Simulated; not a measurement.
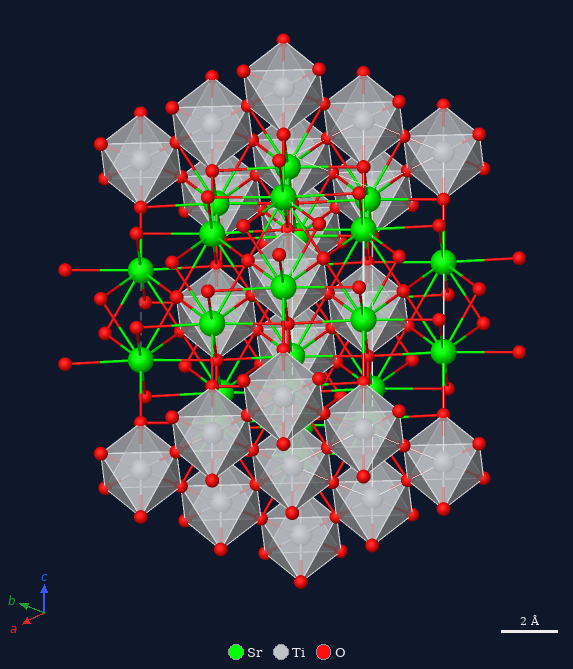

The structure above is drawn in polyhedral style and viewed from a general direction. 2×2×1 cells are drawn; the solid outline is the conventional unit cell. A few atoms beyond the faces are included. Cell: a = 3.877 Å, b = 3.877 Å, c = 12.578 Å, α = 90.00°, β = 90.00°, γ = 90.00°.

What is this?

The material is Sr2TiO4. The symmetry is that of I4/mmm (No. 139), on a body-centred tetragonal lattice. Prototype: K₂NiF₄ type. The cell holds 14 atoms (4 Sr, 2 Ti, 8 O), Z = 2. The polyhedra are TiO6 octahedra; they share corners. Sr is surrounded by nine O at about 2.6 to 2.7 Å. The coordination shell of Ti holds six O in an octahedral arrangement at about 1.9 Å. O takes two kinds of site: 4c with four Sr and two Ti in a distorted octahedral arrangement (about 2.7 Å to Sr, 1.9 Å to Ti); 4e with five Sr and one Ti in a distorted octahedral arrangement (about 2.6 to 2.7 Å to Sr, 1.9 Å to Ti). With all bonds counted the structure is a three-dimensional framework. Leaving out the bonds to Sr, what remains is TiO4 layers parallel to (001).

The picture shows a structure as deposited in the Crystallography Open Database, scaled to 99.5 % of the listed volume; the geometry isn't optimised. The program was used for an electronic-structure calculation on it.

At this level of theory the cell isn't at rest (force components up to 1.6 eV/Å), so its distances can differ from those at equilibrium, the more so the softer the solid.

The run behind this (7 atoms in its input) needed 2.9 min of wall time on one thread (processor not recorded). The program was a development build.
